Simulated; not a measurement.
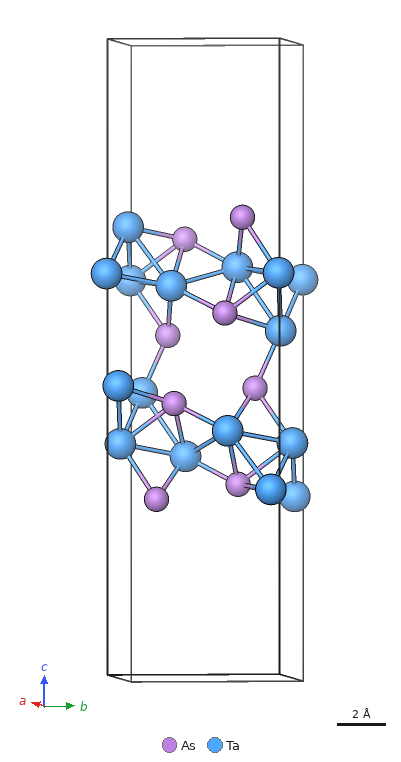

Ball-and-stick representation of a periodic structure, projected from a general direction. Atoms at the boundary of the simulation cell (the box) are drawn once for each face, edge or corner they touch.

Caption:

- It has the composition Ta₅As₄.
- Cell content 10 Ta, 8 As; Z = 2.

Its origin is a structure based on an entry of the Crystallography Open Database, from which, or from its relaxed cell, a slab was cut. The atoms were relaxed in a fixed cell with DFT PBE, scalar-relativistic, plane waves, PAW.

Cost: the PBE relaxation behind this (18 atoms in its input) took 13 min on 2 threads of Intel Xeon Platinum 8488C (Sapphire Rapids), with a peak memory of 2.6 GiB. The host was shared, and the program was a development build.
